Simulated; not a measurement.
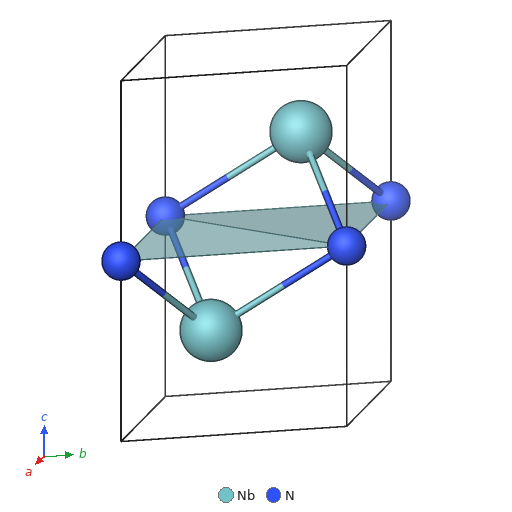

System: Nb₂N, space group P-3m1 (No. 164). The picture shows the conventional cell.

The given structure:
```
CELL_PARAMETERS angstrom
3.15742 0.00000 0.00000
-1.57871 2.73441 0.00000
0.00000 0.00000 4.85669
ATOMIC_POSITIONS crystal
Nb 0.33333 0.66667 0.74758
Nb 0.66667 0.33333 0.25242
N 0.00000 0.00000 0.50000
```

Computed with an electronic-structure code: plane-wave DFT, no spin polarisation; energies at scaled volumes of the given cell, shape and fractions fixed, counted from the fit's minimum, third-order Birch-Murnaghan fit. Level: PBE.

k mesh 10×10×6; occupations Fermi–Dirac; smearing width 0.05 eV; potentials built-in PAW; wave cutoff 420 eV; density cutoff 1680 eV.

Describe the result: the energy and pressure against volume. The volume takes the values 13.14, 13.42, 13.70, 13.98, 14.26, 14.54, 14.82 Å³/atom.

A third-order Birch–Murnaghan fit gives V0 = 13.79 Å³/atom, B0 = 254 GPa and B′ = 4.3. The energy is 26.36 meV/atom at volume 13.14 Å³/atom and 53.39 meV/atom at 14.82 Å³/atom; the lowest computed point is at volume 13.70 Å³/atom (0.47 meV/atom), in a single well. The pressure falls from 13.58 GPa at volume 13.14 Å³/atom to −15.60 GPa at 14.82 Å³/atom, and changes sign near 13.79 Å³/atom.

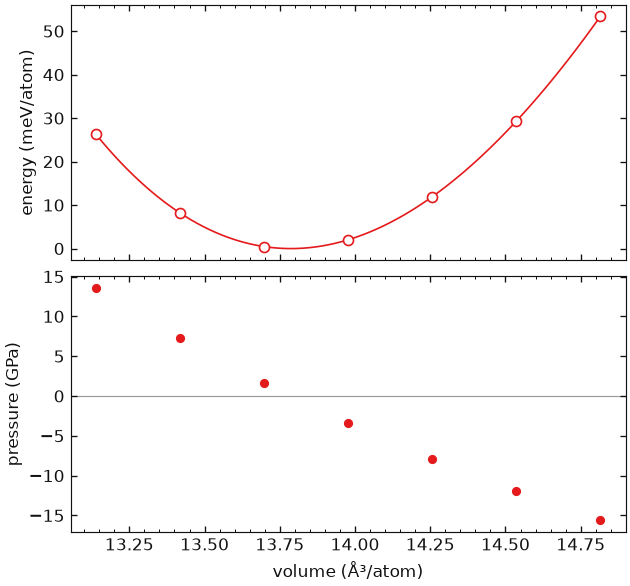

Keep in mind: the atomic fractions, and in a volume scan the shape, are frozen while scaling, which makes layered, chain and framework solids too stiff.

Cost: the PBE equation of state behind this (3 atoms in its input) needed 11 s of wall time on 2 threads of Intel Xeon at 2.7 GHz. The host was shared, so the time is rough. The program was a development build.
